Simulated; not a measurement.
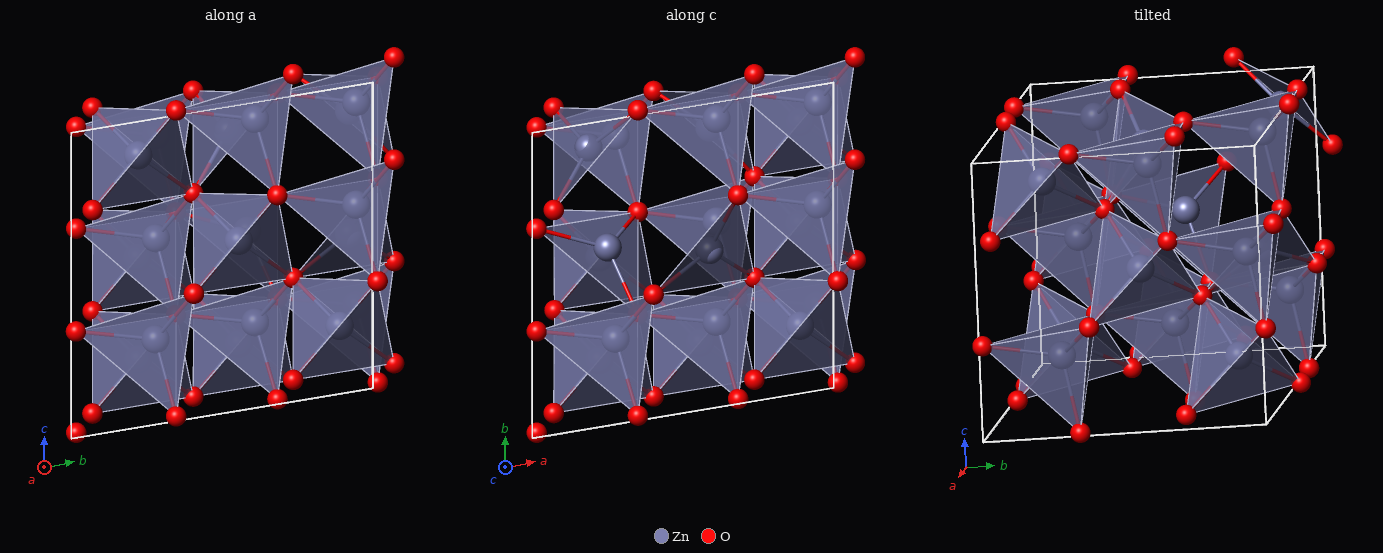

The image is a polyhedral drawing of a crystal, viewed along the a axis, along the c axis and slightly off an axis. The box is the simulation cell; atoms on or close to its faces, edges and corners are drawn wherever they repeat. Some neighbours outside the box are added.

Size of the cell: a = 7.65 Å, b = 7.65 Å, c = 7.65 Å, α = 78.63°, β = 78.63°, γ = 78.63°.

Counted as bonded: O–Zn up to 2.44 Å (cut-off distances).

The composition is Zn18O17.

What lattice type does the structure have?

Answer. Rhombohedral (trigonal R) lattice; the crystal system is trigonal.

Which atoms are bonded to O?

Answer. Each O has four Zn in a distorted tetrahedral arrangement at about 1.9 to 2.0 Å.

How far does the bonding extend?

Answer. The bonds build a three-dimensional framework.

Starting structure: a structure listed in the Materials Project, repeated into a supercell with a point defect put in. The atoms were relaxed in a fixed cell with DFT PBEsol, scalar-relativistic, plane waves, PAW.

The PBEsol relaxation behind this (35 atoms in its input) took 2.3 min of wall time on 8 threads of Arm Neoverse V1, with a peak memory of 3.2 GiB. Command: `dft run input.yaml --threads 8 --pin off --max-ram 16384MiB --backend cpu --events-out ev --progress --plain --runs-dir out`. The host was shared, and the program was a development build.
